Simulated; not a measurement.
Convergence test: the plane-wave cutoff (density cutoff scaled with it) is varied and all else is held.
CdAg (Pm-3m, 2 atoms in the cell); DFT, PBE, all-electron LAPW, scalar-relativistic; 12×12×12 k-mesh, Fermi–Dirac smearing of 0.05 eV.
ΔE is the free energy less its value at the largest setting, 500 eV.
Dashed lines or grey bands mark the tolerance: 1 meV/atom.
The pressure holds the program's Pulay correction for the finite basis; without it, low cutoffs would be much further off.
Values: 120 eV, 260 eV, 320 eV and 500 eV.

> How do the results converge (to 1 meV/atom and 0.1 GPa)?

The free energy is within 1 meV/atom of the largest setting's value from 260 eV on. It is off by 45 meV/atom at 120 eV (always above it). The pressure is within 0.1 GPa of the largest setting's value from 260 eV on. It is 4.91 GPa at 120 eV and 4.41 GPa at 500 eV. The smaller bases give higher energies, which fall towards the limit as the basis grows.

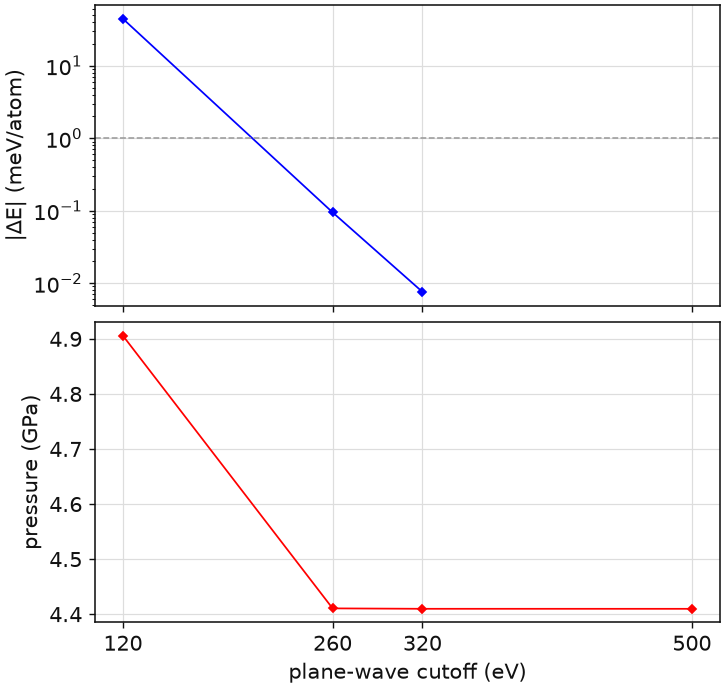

Timing: 4 timed runs behind this (inputs of 2 atoms) took 26 to 88 s of wall time each, on one thread of Arm Neoverse V1. Launch command: `dft run input.yaml --threads 1 --pin off --max-ram 2048MiB --backend cpu --events-out ev --progress --plain --runs-dir out`. The hosts were shared with other jobs. The program was a development build.
